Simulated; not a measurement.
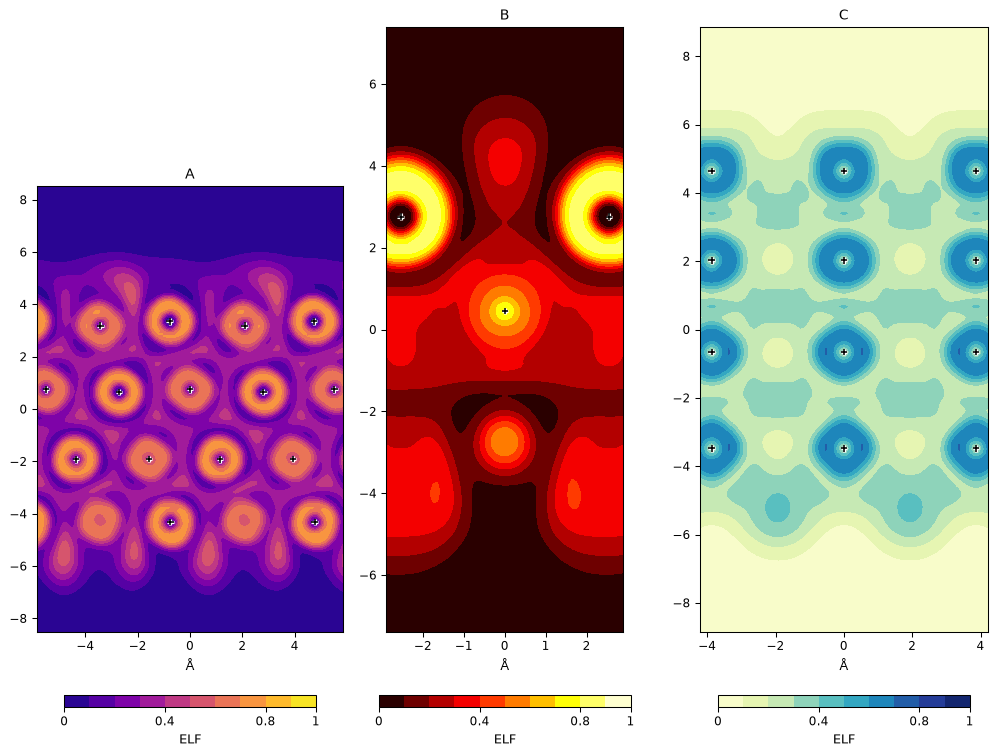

The ELF of 3 systems, each on a plane through atoms (crosses mark nuclei in the plane).

All numbers below come from DFT PBE, scalar-relativistic, plane waves, PAW.

System 1: TaRu (slab), the (100) plane of the calculation cell, a cut from vacuum to vacuum. Computed without spin polarisation.

```
CELL_PARAMETERS angstrom
4.58861 0.00000 0.00000
-0.51714 5.48900 0.00000
0.00000 0.00000 23.88550
ATOMIC_POSITIONS crystal
Ta 0.56918 0.11859 0.31959
Ru 0.54153 0.62507 0.32222
Ta 0.05090 0.77803 0.35970
Ru 0.05950 0.25971 0.36630
Ta 0.55732 0.46284 0.41959
Ru 0.55171 0.96799 0.42045
Ta 0.07354 0.13119 0.47251
Ru 0.05210 0.63747 0.46833
Ta 0.58370 0.76398 0.52748
Ru 0.60514 0.25770 0.53167
Ta 0.09992 0.43234 0.58041
Ru 0.10552 0.92719 0.57955
Ta 0.60634 0.11715 0.64030
Ru 0.59774 0.63547 0.63370
Ta 0.08806 0.77659 0.68041
Ru 0.11570 0.27010 0.67778
```

System 2: Ir (slab), the (100) plane of the calculation cell, a cut from vacuum to vacuum. Computed without spin polarisation.

```
CELL_PARAMETERS angstrom
2.73697 0.00000 0.00000
0.00000 3.87066 0.00000
0.00000 0.00000 24.57939
ATOMIC_POSITIONS crystal
Ir 0.50000 0.50000 0.31097
Ir 0.00000 0.00000 0.35842
Ir 0.50000 0.50000 0.41773
Ir 0.00000 0.00000 0.47321
Ir 0.50000 0.50000 0.52679
Ir 0.00000 0.00000 0.58227
Ir 0.50000 0.50000 0.64158
Ir 0.00000 0.00000 0.68903
```

System 3: LaHg₂ (slab), the (010) plane of the calculation cell, a cut from vacuum to vacuum. Relaxed with some atoms or directions held in place (force components of up to 0.5 eV/Å remain); computed without spin polarisation.

```xyz
9
Lattice="5.0976 0.0000 0.0000 -2.5488 5.6892 0.0000 0.0000 0.0000 23.4975" Properties=species:S:1:pos:R:3 pbc="T T T"
Hg    0.0000    5.6790    8.5000
La    0.0000    2.2635    8.9640
Hg    2.5488    4.5372    9.4284
Hg    2.5488    2.2534   11.2847
La    0.0031    4.5170   11.7342
Hg    0.0019    1.1063   12.1353
Hg    2.5595    4.4910   14.0371
La    2.5540    1.1620   14.4476
Hg    0.0104    3.1372   14.8708
```

Which map belongs to which system?

Answer. Panel A is system 1, TaRu: the plane holds Ta and Ru. Ta–Ru (2.55 Å): the ELF is about 0.35 at the midpoint. Panel B is system 3, LaHg₂: the plane holds Hg and La. Panel C is system 2, Ir: the plane holds Ir. Ir–Ir (2.62 Å): the ELF is about 0.40 at the midpoint.

Wall times: PBE single point (2 runs, 8 to 16 atoms), 82 s to 1.8 min each on 4 to 8 threads; PBE relaxation (9 atoms), 2.6 min on 4 threads. They ran on Arm Neoverse V1 or Intel Xeon at 2.6 GHz (Ice Lake). Launch command of the longest: `dft run input.yaml --threads 4 --pin off --max-ram 10240MiB --backend cpu --events-out ev --progress --plain --runs-dir out`. Each time covers all that its run computed. The hosts were shared, so the times are rough. The program was a development build.
